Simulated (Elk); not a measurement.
Take the following structure.

```xyz
4
Lattice="3.9121 0.0000 0.0000 0.0000 6.8654 0.0000 0.0000 0.0000 6.4802" Properties=species:S:1:pos:R:3 pbc="T T T"
Ca    0.0000    1.0997    4.8602
Ca    1.9560    2.3330    1.6201
Ca    1.9560    4.5324    4.8602
Ca    0.0000    5.7657    1.6201
```

Q: What does this file describe?

A: The element is calcium. It belongs to space group Cmcm (No. 63) and has a base-centred orthorhombic lattice. The cell holds four atoms. Ca sits among twelve Ca in an anticuboctahedral arrangement at 3.91 to 3.98 Å. The bonds build a three-dimensional framework.

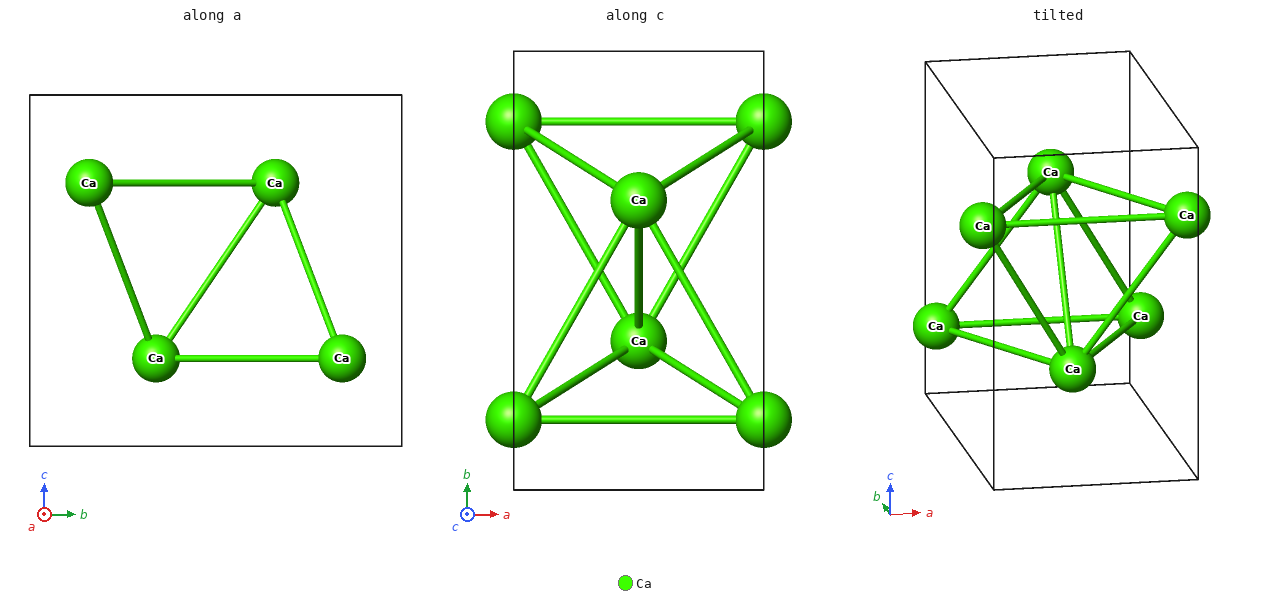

The structure above is drawn in ball-and-stick style and viewed along the a axis, along the c axis and slightly off an axis. The frame is the conventional unit cell; atoms at its boundary are shown with their periodic copies.

It goes back to a structure listed in the Materials Project. Earlier steps of the study, as a rule a relaxation of our own, may have changed the cell and positions, so they can lie some per cent off the listed ones. A calculation with Elk used it as input.

The Elk run behind this (2 atoms in its input) needed 2.9 min of wall time on one thread of Arm Neoverse V2. Command: `OMP_NUM_THREADS=1 elk`. The host was shared, so the time is rough.
